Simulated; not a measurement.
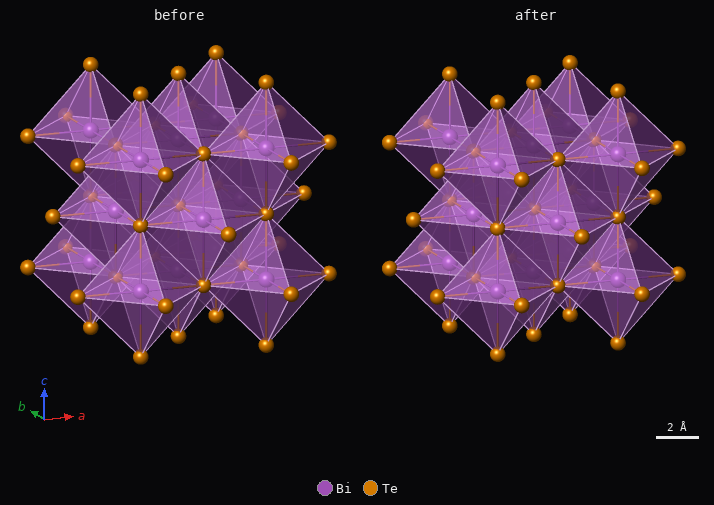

Left: crystalline BiTe (set up in Fm-3m). Right: the same structure after one change, at the same scale. The picture is a polyhedral view of the conventional cell (4 times the calculation's cell), seen slightly off an axis. Lengths and directions refer to the drawn axes.

Computed with an electronic-structure code, DFT r2SCAN, scalar-relativistic, plane waves, PAW. (plane-wave cutoff 500 eV; k-point mesh 12 × 12 × 12; occupations gaussian; smearing width 0.1 eV; no spin polarisation)

**What was changed?**

All lengths are scaled by −4.2 % (volume −12.0 %), the atoms keeping their fractional coordinates. No relaxation follows.

**What does the change do?**

Near-neighbour distances before and after: Bi–Te 3.233 → 3.098 Å. The space group stays Fm-3m (No. 225). The energy rises by 99.5 meV per atom. Pressure: 0.0 GPa before, 8.8 GPa after. All forces vanish by symmetry.

Wall time of the runs with 2 atoms in the input: r2SCAN single point, 19 s on one thread of Intel Xeon at 2.5 GHz (Skylake/Cascade Lake); r2SCAN cell relaxation, 38 s on one thread of Arm Neoverse V2. Each time covers all that its run computed. The hosts were shared, and the program was a development build.
